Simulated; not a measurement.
A series of calculations on Sr₂SnO₄ and related structures

### Relaxation

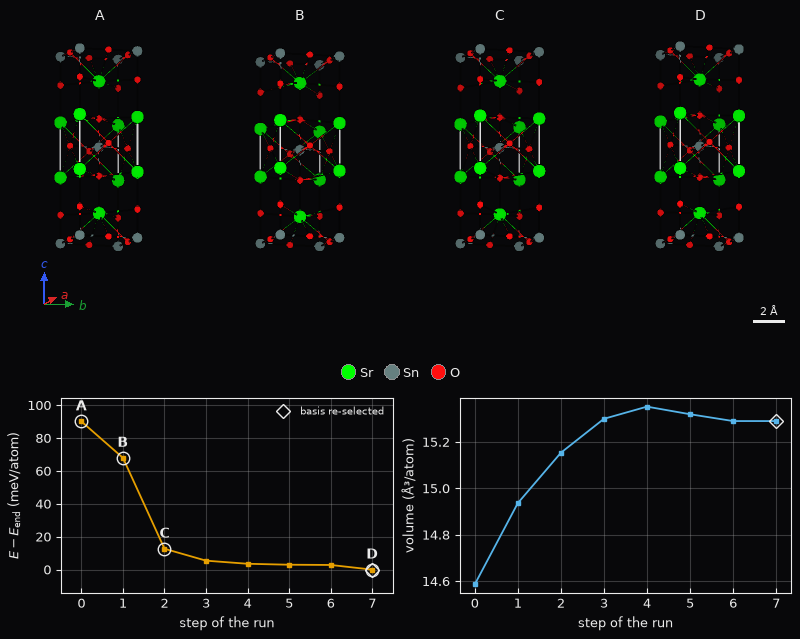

Frames of a relaxation of a crystal of Sr2SnO4 (set up in I4/mmm) (coarse preliminary run), marked on the history of the run. A ball-and-stick model of the conventional cell (2 times the calculation's cell), seen from a free direction. Lengths and directions refer to the drawn axes.

Theory: DFT PBE, scalar-relativistic, plane waves, PAW. Settings: plane-wave cutoff 420 eV; k-point mesh 8 × 8 × 8; occupations gaussian; smearing width 0.1 eV; no spin polarisation; cell and atoms relaxed; force threshold 0.05 eV/Å; at most 80 steps.

Describe the path.

Over 6 accepted moves (7 points after the start) the energy falls by 90.1 meV per atom. The largest force component goes from 3.8 to 0.033 eV/Å. The pressure goes from 11.14 to 0.18 GPa. At 1 point the geometry stayed and the basis and grid were re-selected for the new cell (energy shift of 2.8 meV per atom at most each time). The largest moves relative to the cell, 0.14 Å, are those of O atoms. Largest moves by element: O 0.14 Å, Sr 0.01 Å. Sn stays in place. The drawn cell changes as follows: a = b 4.037 → 4.113 Å (+1.9 %), c 12.530 → 12.653 Å (+1.0 %); the volume changes by +4.8 %. Among the contacts that change: O–Sn 1.917 → 2.078 Å, O–Sr 2.506 → 2.397 Å, O–Sr 2.856 → 2.917 Å, O–Sn 2.018 → 2.057 Å. Bond angles that change, for instance: Sr–O–Sr 177.0° → 171.1°, Sr–O–Sr 91.5° → 94.4°, Sr–O–Sn 88.5° → 85.6°. The space group stays I4/mmm (No. 139). Energy changes below include the shifts from bases selected anew. From step 0 to 1: Sr atoms move most (0.19 Å), volume +2.4 %, energy −22.1 meV per atom. From step 1 to 2: Sr atoms move most (0.12 Å), volume +1.5 %, energy −55.3 meV per atom. From step 2 to 7: Sr atoms move most (0.07 Å), volume +0.9 %, energy −12.7 meV per atom.

### Relaxation

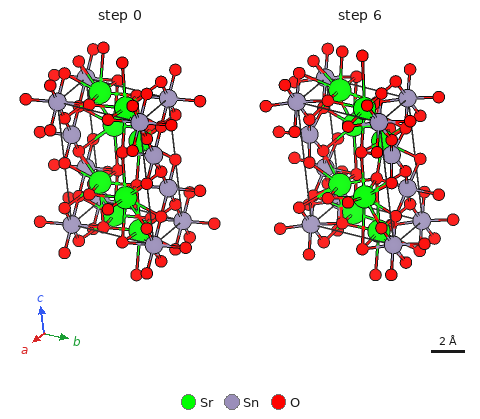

The structure of a defect cell of composition Sr6Sn3O11 (cell charge +2) before (left) and after (right) a relaxation, at one scale.

A ball-and-stick model of the cell of the calculation, seen slightly off an axis.

Case: O vacancy, atoms relaxed.

These are results of DFT PBE, scalar-relativistic, plane waves, PAW, not measurements.

Input file:
```yaml
crystal:
  lattice:
    - [-4.1144240198, -4.1144240198, 0.0]
    - [-2.0572120099, -2.0572120099, 6.3321312202]
    - [-8.2288480395, 4.1144240198, 0.0]
  atoms:
    - { symbol: Sr, position: [0.3128457435, 0.7076418463, 0.6666666667] }
    - { symbol: Sr, position: [0.9795124102, 0.7076418463, 0.3333333333] }
    - { symbol: Sr, position: [0.6461790768, 0.7076418463, 1.0] }
    - { symbol: Sr, position: [0.0204875898, 0.2923581537, 0.6666666667] }
    - { symbol: Sr, position: [0.6871542565, 0.2923581537, 0.3333333333] }
    - { symbol: Sr, position: [0.3538209232, 0.2923581537, 0.0] }
    - { symbol: Sn, position: [0.6666666667, 0.0, 0.6666666667] }
    - { symbol: Sn, position: [0.3333333333, 0.0, 0.3333333333] }
    - { symbol: Sn, position: [1.0, 0.0, 0.0] }
    - { symbol: O, position: [0.1691162225, 0.3284342217, 0.3333333333] }
    - { symbol: O, position: [0.8357828892, 0.3284342217, 0.0] }
    - { symbol: O, position: [0.8308837775, 0.6715657783, 0.6666666667] }
    - { symbol: O, position: [0.4975504442, 0.6715657783, 0.3333333333] }
    - { symbol: O, position: [0.1642171108, 0.6715657783, 1.0] }
    - { symbol: O, position: [0.5, 0.0, 0.5] }
    - { symbol: O, position: [0.1666666667, 0.0, 0.1666666667] }
    - { symbol: O, position: [0.8333333333, 0.0, 0.8333333333] }
    - { symbol: O, position: [0.3333333333, 0.0, 0.8333333333] }
    - { symbol: O, position: [1.0, 0.0, 0.5] }
    - { symbol: O, position: [0.6666666667, 0.0, 0.1666666667] }
total_charge: 2
basis:
  ecutwfc: 420
kpoints:
  mp_grid: { grid: [4, 4, 4] }
hamiltonian:
  xc: pbe
scf:
  occupations: { method: gaussian, width: 0.05 }
output:
  forces: true
  stress: true
  eigenvalues: true
relax:
  adjacent_minimum: "off"
  f_tol: 0.02
  max_steps: 50
```

Command:
```bash
dft run input.yaml --threads 4 --pin off --max-ram 9216MiB --backend cpu --events-out ev --progress --plain --runs-dir out
```

### Summarise the run.

The largest moves, 0.45 Å, are those of O13 and O14. O14 goes along [1 0 −2]. Largest moves by element: O 0.45 Å, Sr 0.17 Å, Sn 0.16 Å. The cell stays as it was. Some distances before and after: Sr2–O14 2.918 → 3.407 Å, Sr1–O13 2.918 → 2.492 Å, Sr5–O11 2.918 → 2.510 Å, Sr2–O15 2.768 → 3.021 Å. Bond angles that change, for instance: Sr5–O13–Sn8 180.0° → 153.4°, O15–Sn7–O17 180.0° → 153.7°, Sn7–O18–Sn9 180.0° → 157.4°. After 6 geometry steps the energy has fallen by 1.897 eV per cell of the calculation. The largest force component goes from 3.4 to 0.0076 eV/Å.

Limits of the set-up: the periodic images lie only 5.8 Å apart, so the values are limited by the cell's size; the cell is charged, on a uniform background, and energies carry no finite-size correction.

### Vacancy jump

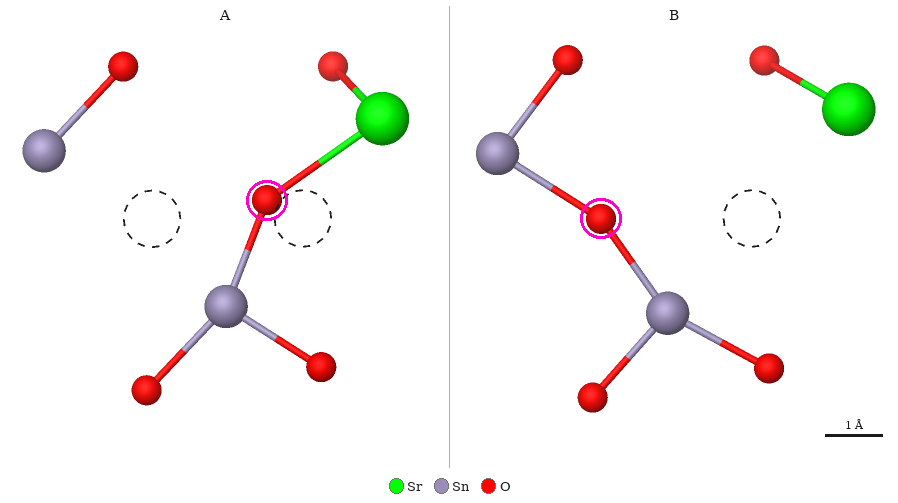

A vacancy jump of oxygen in Sr₂SnO₄ (I4/mmm phase), in a cell of charge +2 (on a uniform background) with 20 atoms, whose images lie 5.8 Å apart. One frame is the relaxed vacancy; in the other the neighbouring O atom (ringed) was set half-way along its jump of 2.93 Å and all atoms were relaxed in the symmetry of that start. Dashed circles mark empty sites. A ball-and-stick model of the slice 3.8 Å thick through the jump, out to 3.9 Å from its middle, seen across the jump.

Computed with DFT PBE, scalar-relativistic, plane waves, PAW. Settings: plane-wave cutoff 420 eV; k-point mesh 4 × 4 × 4; occupations gaussian; smearing width 0.05 eV; no spin polarisation; atoms relaxed in a fixed cell; force threshold 0.02 eV/Å.

Which frame is the half-way one, and how far apart are the two in energy?

Frame A is the half-way start after relaxation. It lies 0.04 eV below the relaxed vacancy. The atom slides 0.30 of the jump length along the path, so the half-way point isn't stationary and this energy isn't the barrier. There it has 1 Sn as nearest neighbours, the closest at 2.01 Å. The gap on the mesh is 1.85 eV with the relaxed vacancy and 1.91 eV half-way.

Limits of the set-up: the periodic images lie only 5.8 Å apart, so the values are limited by the cell's size; the cell is charged, on a uniform background, and energies carry no finite-size correction.

Wall time of the runs, where recorded: PBE cell relaxation (7 atoms), 34 s; PBE relaxation (2 runs, 20 atoms), 2.6 to 6.6 min each. They ran on 4 threads of Arm Neoverse V1. The times give a sense of scale, and aren't a controlled comparison. The hosts were shared, and the program was a development build.
